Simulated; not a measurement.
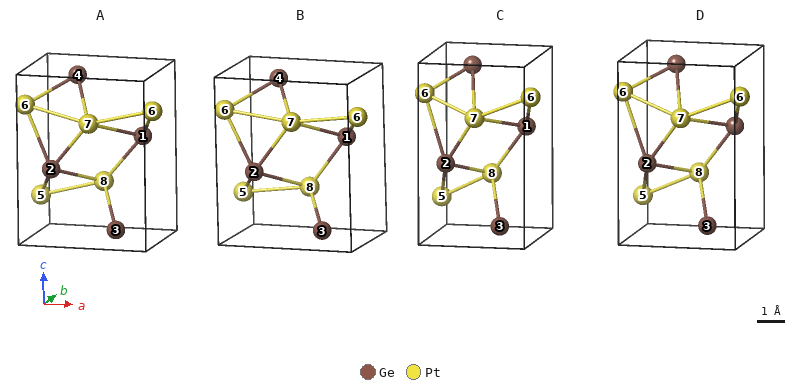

4 geometries from one relaxation of solid GePt (set up in P1), in shuffled order. Style: ball-and-stick. Shown: the cell of the calculation, slightly off an axis.

Case: all atoms moved at random, sigma 0.1 Å for each component, cell strained at random, sigma 0.1; relaxed back.

All numbers below come from DFT PBEsol, scalar-relativistic, plane waves, PAW. Set-up: plane-wave cutoff 420 eV; k-point mesh 6 × 10 × 6; occupations gaussian; smearing width 0.15 eV; no spin polarisation; cell and atoms relaxed; force threshold 0.01 eV/Å; at most 80 steps.

**Put them in the order of the run, from the start to the converged end.**

C, D, A, B. They are steps 0, 2, 4, 13, at +792 meV per atom, +281 meV per atom, +68.7 meV per atom relative to the last. Pt7 moves most relative to the cell: 0.35 Å roughly along [1 3 2]. Largest moves by element: Pt 0.35 Å, Ge 0.21 Å. Cell: a 4.448 → 5.376 Å (+20.9 %), b 3.807 → 3.832 Å (+0.7 %), c 7.071 → 6.502 Å (−8.0 %), α 90.4° → 89.9°, β 86.5° → 90.0°, γ 99.0° → 90.0°. Volume +13.5 %. Some distances before and after: Ge1–Ge2 2.578 → 3.206 Å, Ge3–Ge4 2.763 → 3.215 Å, Ge3–Pt7 3.056 → 2.612 Å, Ge4–Pt8 3.018 → 2.612 Å. Among the angles between lasting bonds that change: Pt5–Ge2–Pt6 125.6° → 103.5°, Pt7–Ge4–Pt8 124.8° → 103.3°, Pt5–Ge1–Pt6 121.5° → 103.5°. Within 0.06 Å the space group is P1 at the start and Pnma at the end; at a tighter tolerance it can be lower. After 11 accepted moves (13 points after the start) the energy has fallen by 792 meV per atom. Largest force component: 3.4 eV/Å at the start, 0.0048 eV/Å at the end. Pressure: 45.35 GPa at the start and 0.01 GPa at the end. The SCF was repeated twice at an unchanged geometry on a basis and grid sized afresh for the cell, which shifted the energy by 26.4 meV per atom at most.

The PBEsol cell relaxation behind this (8 atoms in its input) took 11 min on 2 threads of Intel Xeon 6975P-C (Granite Rapids), with a peak memory of 1.5 GiB. Command: `dft run input.yaml --threads 2 --pin off --max-ram 5120MiB --backend cpu --events-out ev --progress --plain --runs-dir out`. The host was shared, so the time is rough. The program was a development build.
